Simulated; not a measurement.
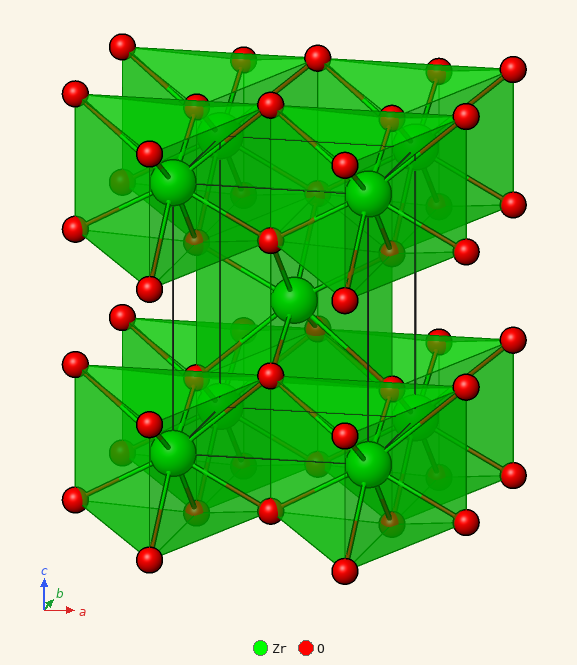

This polyhedral model is shown slightly off an axis. One conventional unit cell is framed, with atoms on its boundary repeated. A few atoms beyond the faces are included.

ZrO2, space group P4_2/nmc (No. 137), a = 3.71 Å, b = 3.71 Å, c = 5.15 Å, α = 90.00°, β = 90.00°, γ = 90.00°.

Setup: DFT PBE, scalar-relativistic, plane waves, PAW; 420 eV cutoff, k-grid 6×6×4, Gaussian smearing of 0.05 eV, no spin polarisation.

Metal or not?

Answer. An insulator at this level, with a gap of 3.43 eV on the k-mesh (the true edges may lie between mesh points, so the gap can be somewhat smaller).

Give the pressure and its sign.

Answer. The computed pressure is -6.2 GPa (stretched: it would shrink). The stress isn't hydrostatic: its largest component is 11.5 GPa in size.

Source of the structure: a structure as deposited in the Crystallography Open Database. The cell was then strained or its atoms displaced on purpose. It went into a calculation with the program.

At this level of theory the run's own cell isn't at rest (stretched, at -6 GPa), so its distances can differ from those at equilibrium, the more so the softer the solid.

Cost: the PBE single point behind this (6 atoms in its input) took 2.6 s on 2 threads of Intel Xeon Platinum 8375C (Ice Lake), with a peak memory of 0.42 GiB. Launch command: `dft run input.yaml --threads 2 --pin off --max-ram 5120MiB --backend cpu --events-out ev --progress --plain --runs-dir out`. The host was shared, and the program was a development build.
